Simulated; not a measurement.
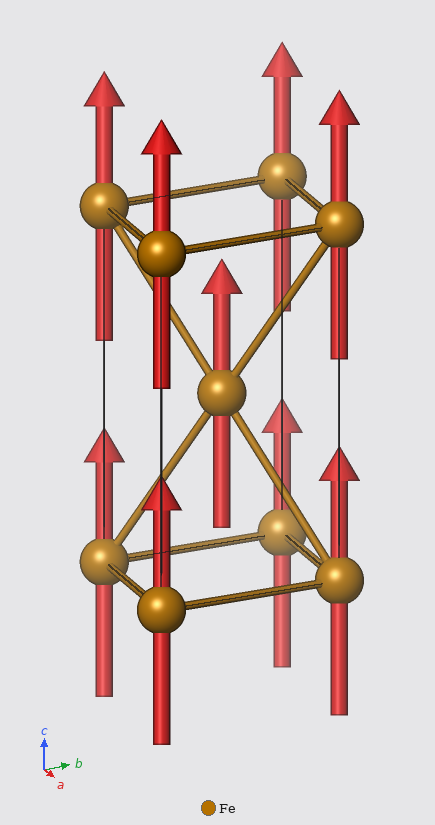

Crystal structure, ball-and-stick style, seen slightly off an axis. The lines enclose the cell (the run's own, in a reduced setting); boundary atoms appear with their images. Arrows are the site magnetic moments above 0.25 μB; longer means larger, and red and blue are up and down (without spin-orbit coupling the axis itself is arbitrary).

This is the state reached for Fe. Electronic-structure method: DFT LDA, scalar-relativistic, plane waves, PAW. Parameters: plane-wave cutoff 420 eV, k-points about 0.31 Å⁻¹ apart, Gaussian smearing of 0.1 eV, collinear spins.

Which kind of magnetic order is this?

Ferromagnetic (within this cell). Site moments: 2 Fe +2.0 μB. The net spin moment of the whole cell is 4.1 μB.

Provenance: a structure based on an entry of the Materials Project. It was relaxed with DFT LDA, scalar-relativistic, plane waves, PAW under a constraint or pressure on the cell, so some stress remains.

The LDA cell relaxation behind this (2 atoms in its input) took 72 s of wall time on 4 threads of Intel Xeon Platinum 8259CL (Skylake/Cascade Lake), with a peak memory of 0.81 GiB. The host was shared, and the program was a development build.
